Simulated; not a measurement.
# Cr₃B₇ClO₁₃: field-gradient calculation (part 2 of 4)

The same run, continued: Cr₃B₇ClO₁₃ (F-43c, 48 atoms in the cell); DFT, PBE, plane-wave PAW, default files, scalar-relativistic, spin-polarised; cutoff 420 eV, 3×3×3 k-mesh, Fermi–Dirac smearing of 0.02 eV, collinear spins. The structure derives from an entry of the Crystallography Open Database.

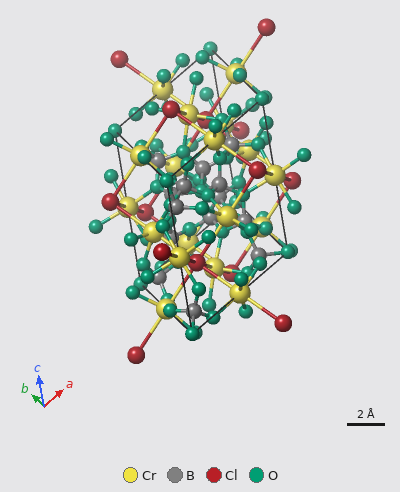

Fig. 1: The input geometry (ball-and-stick view of the cell of the calculation, seen slightly off an axis; bonded neighbours outside the cell are drawn too).

## The program's output, continued
```
SCF iter   1: F=—  HF=-39416.552167 eV  |F-HF|=—  |Δ(HF+E_count)|=         —  Δρ=8.34e-2 (↑8.34e-2 ↓4.14e-2)  dr2=6.70e1  dr2_m=4.37e0  M=24.000 μB ∫|m|=25.298 μB  β_m=0.30  ethr=3.10e-3  ⟨swp⟩=6.5  Hψ=6281  notcnv=0  defer=117
Mixer restart at iter 1: flushing history
preconditioner: auto → Resta (q_TF=auto, 2.548 Å⁻¹)  ε∞=4.4  [insulator: Δε(μ)=0.786 eV  Ē_g=15.112 eV  σ=0.020 eV  W_gap=1.00  n_scr=136 (ndim 8)  ℏωp=27.7 eV  f_vac=0.008  D(μ)=0.00/eV (n_scr^D=0)  ε∞_Penn≈4.4]
spin=Collinear: Resta preconditioning applied to the charge; magnetization (m = ρ↑ − ρ↓) channel mixes plain (no charge-response kernel on spin).
SCF iter   2: F=—  HF=-39402.923525 eV  |F-HF|=—  |Δ(HF+E_count)|=    1.36e1  Δρ=4.28e-2 (↑4.28e-2 ↓2.73e-2)  dr2=2.03e1  dr2_m=1.24e0  M=24.000 μB ∫|m|=24.941 μB  β_m=0.44  ethr=3.10e-3  ⟨swp⟩=2.5  Hψ=3321  notcnv=0  defer=359
SCF iter   3: F=—  HF=-39398.611148 eV  |F-HF|=—  |Δ(HF+E_count)|=    4.31e0  Δρ=1.51e-2 (↑1.51e-2 ↓1.21e-2)  dr2=2.72e0  dr2_m=1.07e-1  M=24.000 μB ∫|m|=24.754 μB  β_m=0.58  ethr=3.10e-3  ⟨swp⟩=2.6  Hψ=2762  notcnv=0  defer=359
SCF iter   4: F=—  HF=-39398.671361 eV  |F-HF|=—  |Δ(HF+E_count)|=   6.02e-2  Δρ=5.80e-3 (↑5.80e-3 ↓4.16e-3)  dr2=3.71e-1  dr2_m=7.91e-3  M=24.000 μB ∫|m|=24.652 μB  β_m=0.63  ethr=9.19e-4  ⟨swp⟩=3.4  Hψ=3136  notcnv=0  defer=349
SCF iter   5: F=—  HF=-39398.723316 eV  |F-HF|=—  |Δ(HF+E_count)|=   5.20e-2  Δρ=1.57e-3 (↑1.57e-3 ↓1.51e-3)  dr2=4.98e-2  dr2_m=3.65e-4  M=24.000 μB ∫|m|=24.636 μB  β_m=0.78  ethr=1.25e-4  ⟨swp⟩=2.5  Hψ=2647  notcnv=0  defer=349
SCF iter   6: F=—  HF=-39398.724537 eV  |F-HF|=—  |Δ(HF+E_count)|=         —  Δρ=9.94e-4 (↑9.94e-4 ↓3.72e-4)  dr2=6.12e-3  dr2_m=7.04e-4  M=24.000 μB ∫|m|=24.635 μB  β_m=0.78  ethr=1.68e-5  ⟨swp⟩=2.6  Hψ=2802  notcnv=0  defer=349
Mixer restart at iter 6: flushing history
SCF iter   7: F=—  HF=-39398.726212 eV  |F-HF|=—  |Δ(HF+E_count)|=   1.67e-3  Δρ=3.53e-4 (↑3.53e-4 ↓2.07e-4)  dr2=1.19e-3  dr2_m=6.75e-5  M=24.000 μB ∫|m|=24.631 μB  β_m=0.73  ethr=2.07e-6  ⟨swp⟩=2.0  Hψ=3185  notcnv=0  defer=351
SCF iter   8: F=—  HF=-39398.726004 eV  |F-HF|=—  |Δ(HF+E_count)|=   2.08e-4  Δρ=2.01e-4 (↑2.01e-4 ↓1.23e-4)  dr2=5.21e-4  dr2_m=1.87e-5  M=24.000 μB ∫|m|=24.632 μB  β_m=0.81  ethr=4.02e-7  ⟨swp⟩=2.0  Hψ=2976  notcnv=0  defer=351
SCF iter   9: F=—  HF=-39398.726124 eV  |F-HF|=—  |Δ(HF+E_count)|=   1.20e-4  Δρ=5.47e-5 (↑5.47e-5 ↓5.30e-5)  dr2=6.34e-5  dr2_m=1.29e-6  M=24.000 μB ∫|m|=24.631 μB  β_m=0.86  ethr=1.76e-7  ⟨swp⟩=2.0  Hψ=2448  notcnv=0  defer=351
SCF iter  10: F=—  HF=-39398.726150 eV  |F-HF|=—  |Δ(HF+E_count)|=   2.61e-5  Δρ=2.16e-5 (↑2.14e-5 ↓2.16e-5)  dr2=1.02e-5  dr2_m=2.43e-8  M=24.000 μB ∫|m|=24.631 μB  β_m=0.79  ethr=2.14e-8  ⟨swp⟩=2.0  Hψ=2448  notcnv=0  defer=351
SCF iter  11: F=—  HF=-39398.726154 eV  |F-HF|=—  |Δ(HF+E_count)|=   3.59e-6  Δρ=9.37e-6 (↑9.37e-6 ↓6.41e-6)  dr2=8.06e-7  dr2_m=7.98e-8  M=24.000 μB ∫|m|=24.631 μB  β_m=0.79  ethr=3.45e-9  ⟨swp⟩=2.0  Hψ=2480  notcnv=0  defer=351
SCF iter  12: F=—  HF=-39398.726154 eV  |F-HF|=—  |Δ(HF+E_count)|=   5.22e-7  Δρ=2.66e-6 (↑2.66e-6 ↓1.96e-6)  dr2=5.77e-8  dr2_m=3.97e-9  M=24.000 μB ∫|m|=24.631 μB  β_m=0.73  ethr=2.72e-10  ⟨swp⟩=2.0  Hψ=2480  notcnv=0  defer=351
SCF iter  13: F=-39398.726154 eV  HF=-39398.726154 eV  |F-HF|=5.36e-9  |Δ(HF+E_count)|=   1.03e-8  Δρ=8.00e-7 (↑8.00e-7 ↓6.66e-7)  dr2=7.30e-9  dr2_m=1.52e-10  M=24.000 μB ∫|m|=24.631 μB  ethr=1.95e-11  ⟨swp⟩=12.4  Hψ=8852  notcnv=0
SCF 1 converged in 13 iterations: F = -39398.726154 eV  dr2 = 7.30e-9
  greatest PAW one-centre occupation: 1.000 electrons in one spin orbital (limit 2), on the Cr atom at site 5 (counted from 0), in its partial waves of l = 0
WARN: an SCF from antiferromagnetic starting moments (-4.00, 4.00, -4.00, 4.00, -4.00, 4.00, 0.00, 0.00, 0.00, 0.00, 0.00, 0.00, 0.00, 0.00, 0.00, 0.00, 0.00, 0.00, 0.00, 0.00, 0.00, 0.00, 0.00, 0.00, 0.00, 0.00, 0.00, 0.00, 0.00, 0.00, 0.00, 0.00, 0.00, 0.00, 0.00, 0.00, 0.00, 0.00, 0.00, 0.00, 0.00, 0.00, 0.00, 0.00, 0.00, 0.00, 0.00, 0.00 Bohr magnetons, atom by atom) was not made, by what the run has read of turns of its moments that order reads lower: the deck asks for what bars it, or types moments that do (magnetization.spin_polarized, in the input reference, names some of the keys), or the run goes by scf.lower_state_search: light, the default, which as a rule tries one only behind a close that has lost an order of both signs, or on which an open d or half-filled 4f shell of a PAW file has lost a moment that was set nearer to Hund's than to what is left; or, under a Hubbard U, one that names an f shell that the input leaves bare beside given moments, or a larger moment for a shell of low spin that is given one. standard, with a start from the atoms, tries one behind each close (in a relaxation, ahead of its steps or at their end). To set out from that order, type those moments (crystal.atoms[].spin; where shells were raised to Hund's moment, beside crystal.symmetry.detect: false) under scf.lower_state_search: light. The bands of the close that named these starting moments, or of the one ahead of a search that led to it (under cold or Methfessel-Paxton smearing those of the Gaussian ahead of it) read a cost of -100.33 meV for the turn to them, carried on from a small turn (-100.33 by the pairs of d shells alone)
SCF converged after 13 iterations
Magnetization: 24.0000 μB (160.0000 up, 136.0000 down)
Absolute magnetization: 24.6620 μB (∫|ρ↑−ρ↓|, with the PAW one-centre terms)
Spin contamination: 0.0669 ħ² per cell (⟨S²⟩ above its minimum at these occupations)
Per-site moments (μB) at R_I (Å): [(3.095475452505216, 0.8475507029861894), (3.095475452505218, 0.8475507029861894), (3.095475452505215, 0.8475507029861894), (3.095475452505215, 0.8475507029861894), (3.0954754525052146, 0.8475507029861894), (3.095475452505215, 0.8475507029861894), (0.0038272717135162245, 0.5922017551544171), (0.0038272717135162376, 0.5922017551544165), (0.003827271713516244, 0.592201755154417), (0.003827271713516216, 0.5922017551544165), (0.0038272717135160303, 0.592201755154417), (0.003827271713516174, 0.592201755154417), (0.003827271713516224, 0.592201755154417), (0.0038272717135163187, 0.5922017551544165), (0.005708721916686749, 0.6043297650431712), (0.005708721916686821, 0.6043297650431712), (0.005708721916686816, 0.6043297650431709), (0.005708721916686823, 0.604329765043171), (0.005708721916686788, 0.604329765043171), (0.005708721916686799, 0.6043297650431709), (0.13107797426799003, 1.2511124999999998), (0.13107797426799034, 1.2511124999999998), (-0.0013184688798099768, 0.5922017551544171), (-0.0013184688798100195, 0.5922017551544165), (-0.00131846887980988, 0.5922017551544171), (-0.0013184688798097363, 0.592201755154417), (-0.0013184688798098222, 0.592201755154417), (-0.0013184688798097552, 0.592201755154417), (-0.001318468879809949, 0.592201755154417), (-0.0013184688798097918, 0.5922017551544168), (-0.0013184688798100407, 0.5922017551544171), (-0.001318468879810079, 0.5922017551544165), (-0.001318468879809862, 0.5922017551544171), (-0.0013184688798098443, 0.592201755154417), (-0.0013184688798100078, 0.592201755154417), (-0.0013184688798098794, 0.592201755154417), (-0.0013184688798097539, 0.592201755154417), (-0.001318468879809873, 0.5922017551544168), (-0.001318468879809914, 0.592201755154417), (-0.0013184688798100076, 0.5922017551544171), (-0.0013184688798098668, 0.5922017551544165), (-0.0013184688798099694, 0.5922017551544171), (-0.0013184688798098241, 0.592201755154417), (-0.0013184688798098636, 0.592201755154417), (-0.0013184688798097, 0.5922017551544168), (-0.0013184688798098005, 0.592201755154417), (0.00473424350386703, 0.6943037292814392), (0.004734243503867105, 0.6943037292814389)]
Free energy (F): -39398.726154 eV
Harris-Foulkes:  -39398.726154 eV  (|F-HF|=5.36e-9)
Internal energy: -39398.726154 eV  (E = F + TS)
E sigma→0 (E₀):  -39398.726154 eV
Fermi energy:    9.985285 eV
--- Per-component energies (eV) ---
  E_band       = -1963.682787
  E_kinetic    = 7682.397076
  E_local      = -22116.605421  (includes V_loc(G=0)·N_el)
  E_nonlocal   = 1981.795516
  E_hartree    = 8614.240929
  E_xc         = -3407.324497
  E_vxc        = -4278.211166  (∫ρ·V_xc dr)
  E_paw        = -13751.198712  (= ΣΔE_a)
  E_vpaw       = -2461.608645  (= ΣTr[D̂ρ^β])
  E_aug_tail   = 0.068424  (compensation charges beyond the density's cutoff)
  E_ewald      = -18402.099469
  E_smearing   = -0.000000  (= −TS)
  E_closure    = 0.000000  (closes the sum)
  Σ components = -39398.726154   (vs F -39398.726154, Δ=0.00e0)
--- Forces (eV/Å), atoms counted from 1 ---
  atom   1  Cr     0.00000000     0.00000000     0.00000000
  atom   2  Cr     0.00000000    -0.00000000     0.00000000
  atom   3  Cr     0.00000000    -0.00000000    -0.00000000
  atom   4  Cr     0.00000000     0.00000000     0.00000000
  atom   5  Cr     0.00000000    -0.00000000    -0.00000000
  atom   6  Cr     0.00000000    -0.00000000     0.00000000
  atom   7  B      0.13301093     0.13301093     0.13301093
  atom   8  B      0.13301093    -0.13301093    -0.13301093
  atom   9  B     -0.13301093    -0.13301093     0.13301093
  atom  10  B     -0.13301093     0.13301093    -0.13301093
  atom  11  B      0.13301093    -0.13301093    -0.13301093
  atom  12  B      0.13301093     0.13301093     0.13301093
  atom  13  B     -0.13301093     0.13301093    -0.13301093
  atom  14  B     -0.13301093    -0.13301093     0.13301093
  atom  15  B      0.00000000     0.00000000     0.00000000
  atom  16  B      0.00000000     0.00000000     0.00000000
  atom  17  B      0.00000000    -0.00000000     0.00000000
  atom  18  B     -0.00000000    -0.00000000    -0.00000000
  atom  19  B     -0.00000000    -0.00000000     0.00000000
  atom  20  B     -0.00000000     0.00000000     0.00000000
  atom  21  Cl    -0.00000000     0.00000000     0.00000000
  atom  22  Cl    -0.00000000     0.00000000    -0.00000000
  atom  23  O     -0.14727785    -0.11462991     0.10810174
  atom  24  O     -0.11462991     0.14727785    -0.10810174
  atom  25  O      0.14727785     0.11462991     0.10810174
  atom  26  O      0.11462991    -0.14727785    -0.10810174
  atom  27  O     -0.14727785     0.11462991    -0.10810174
  atom  28  O     -0.11462991    -0.14727785     0.10810174
  atom  29  O      0.14727785    -0.11462991    -0.10810174
  atom  30  O      0.11462991     0.14727785     0.10810174
  atom  31  O      0.10810174    -0.14727785    -0.11462991
  atom  32  O     -0.10810174    -0.11462991     0.14727785
  atom  33  O      0.10810174     0.14727785     0.11462991
  atom  34  O     -0.10810174     0.11462991    -0.14727785
  atom  35  O     -0.10810174    -0.14727785     0.11462991
  atom  36  O      0.10810174    -0.11462991    -0.14727785
  atom  37  O     -0.10810174     0.14727785    -0.11462991
  atom  38  O      0.10810174     0.11462991     0.14727785
  atom  39  O     -0.14727785    -0.10810174     0.11462991
  atom  40  O     -0.11462991     0.10810174    -0.14727785
  atom  41  O      0.14727785    -0.10810174    -0.11462991
  atom  42  O      0.11462991     0.10810174     0.14727785
  atom  43  O     -0.14727785     0.10810174    -0.11462991
  atom  44  O     -0.11462991    -0.10810174     0.14727785
  atom  45  O      0.14727785     0.10810174     0.11462991
  atom  46  O      0.11462991    -0.10810174    -0.14727785
  atom  47  O      0.00000000    -0.00000000    -0.00000000
  atom  48  O      0.00000000     0.00000000     0.00000000
  max |Σ_I F_I| component: 5.49e-17 eV/Å
--- Stress (GPa, compression-positive) ---
        3.290201       0.000000      -0.000000
       -0.000000       3.290201       0.000000
       -0.000000       0.000000       3.290201
  P = ⅓ Tr σ = 3.2902 GPa (32.902 kbar)
```

Timing: a run of the calculation behind this (48 atoms in its input) took 26 s of wall time on 4 threads of Intel Xeon 6975P-C (Granite Rapids). The command was `dft run input.yaml --threads 4 --pin off --max-ram 8192MiB --backend cpu --events-out ev --progress --plain --runs-dir out`. The host was shared, so the time is rough. The program was a development build.
